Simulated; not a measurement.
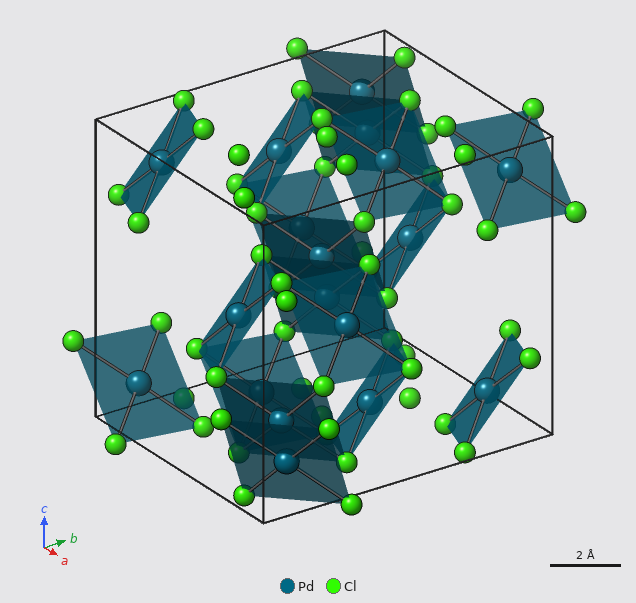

View slightly off an axis, drawn as a polyhedral model. Lines trace the edges of the conventional unit cell. Some atoms of the next cells are drawn as well. Cell: a = 13.247 Å, b = 13.247 Å, c = 8.807 Å, α = 90.00°, β = 90.00°, γ = 120.00°.

The formula is PdCl2. The lattice is rhombohedral (trigonal R) and the space group R-3 (No. 148). Content of the cell: 18 Pd, 36 Cl (Z = 18). The polyhedra are PdCl4 squares; they share corners. Each Pd atom is coordinated by four Cl in a square planar arrangement at about 2.3 Å. Each Cl has two Pd in a bent arrangement at about 2.3 Å. The bonds build separate Pd6Cl12 groups.

The structure was taken from a structure based on an entry of the Materials Project. A relaxation with DFT r2SCAN, scalar-relativistic, plane waves, PAW gave the geometry drawn.

Timing: the r2SCAN cell relaxation behind this (18 atoms in its input) needed 2 min of wall time on 4 threads of Intel Xeon at 2.5 GHz (Skylake/Cascade Lake), with a peak memory of 2.3 GiB. The host was shared, so the time is rough. The program was a development build.
